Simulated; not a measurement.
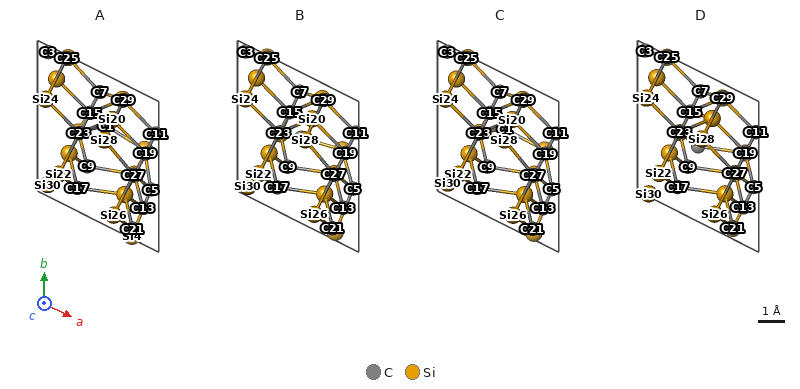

4 geometries from one relaxation of a slab of composition SiC (cut from the P6_3mc phase), in shuffled order. A ball-and-stick model of the cell of the calculation, outlined in the plane, without the vacuum (origin shifted), seen along the c axis.

Case: (1 1 1) slab, atoms relaxed. The slab is the (1 1 1) face of SiC.

Level of theory: DFT r2SCAN, scalar-relativistic, plane waves, PAW. Set-up: plane-wave cutoff 500 eV; k-point mesh 6 × 5 × 1; occupations gaussian; smearing width 0.05 eV; no spin polarisation; dipole correction; atoms relaxed in a fixed cell; force threshold 0.02 eV/Å; at most 60 steps.

Question: Put them in the order of the run, from the start to the converged end.

Answer: D, B, C, A. They are steps 0, 2, 4, 10, at +2.139 eV per cell of the calculation, +0.450 eV per cell of the calculation, +0.187 eV per cell of the calculation relative to the last. Over 8 accepted moves (10 points after the start) the energy falls by 2.139 eV per cell of the calculation. The largest force component goes from 2.2 to 0.015 eV/Å. The line search rejected the trial step at point 6 of the run, counted from 0. 1 step only repeated the SCF at the same geometry. A C atom moves most relative to the structure's centre: 0.87 Å at 82° to the normal (+c side). By element the largest moves are C 0.87 Å, Si 0.42 Å. The lattice vectors keep their values. Near-neighbour distances that change, for instance: C–Si 3.151 → 2.041 Å, Si–Si 3.086 → 2.624 Å, Si–Si 3.086 → 3.497 Å, Si–Si 3.075 → 2.762 Å. New near contacts form, among them: C–Si (3.15 → 2.04 Å). Among the angles between lasting bonds that change: C–Si–C 109.5° → 86.4°, Si–C–Si 109.5° → 128.6°, C–Si–C 109.5° → 127.5°.

The r2SCAN relaxation behind this (30 atoms in its input) took 20 min (wall time) on 4 threads of Arm Neoverse V2, with a peak memory of 3.7 GiB. The command was `dft run input.yaml --threads 4 --pin off --max-ram 10240MiB --backend cpu --events-out ev --progress --plain --runs-dir out`. The host was shared with other jobs. The program was a development build.
